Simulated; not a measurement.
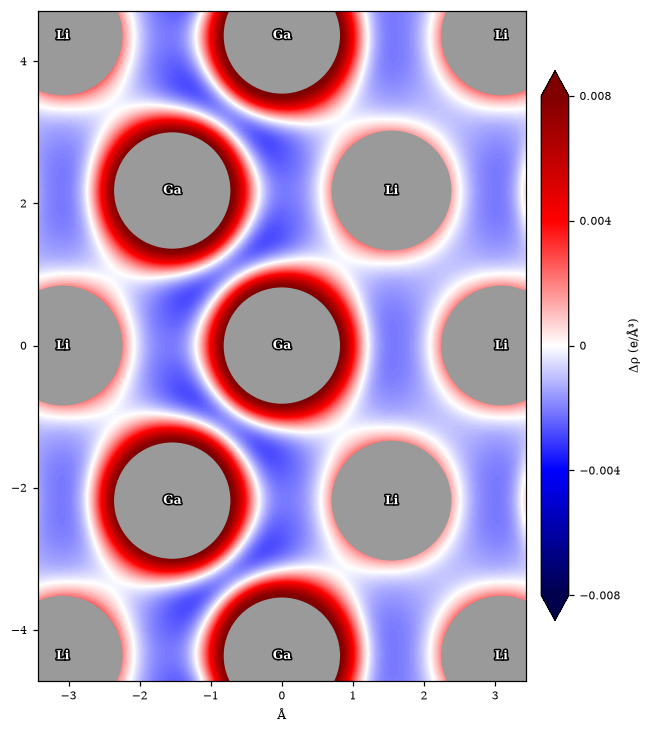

LiGa: difference of two self-consistent densities at the same geometry, ρ(LDA) − ρ(PBE), on the (110) plane of the conventional cell. Grey discs cover the cores, where the PAW densities can't be compared. Cores are masked to 0.8 Å (Li) and 0.8 Å (Ga).

Space group Fd-3m.

Both runs: unnamed code, scalar-relativistic, plane waves and PAW, same cutoff, k-points and PAW files (made with PBE).

**How does the change of level move the electrons?**

Against PBE, and outside the masked cores, the largest gain lies at the edge of the masked core of Ga, and the largest loss, 0.003 e/Å³, lies 1.5 Å from a gallium nucleus and 2.0 Å from a lithium one.
- Bader charges are Li +0.83 and Ga −0.83 e with PBE and Li +0.82 and Ga −0.82 e with LDA. Among metals such charges hang on how the charge between the atoms is shared out.
- At this volume the pressure is 2 GPa with PBE and −3 GPa with LDA.

Time and hardware: of two timed runs behind this (inputs of 4 atoms), the shorter took 54 s of wall time and the longer 57 s, on one thread of Arm Neoverse N1. The hosts were shared, and the program was a development build.
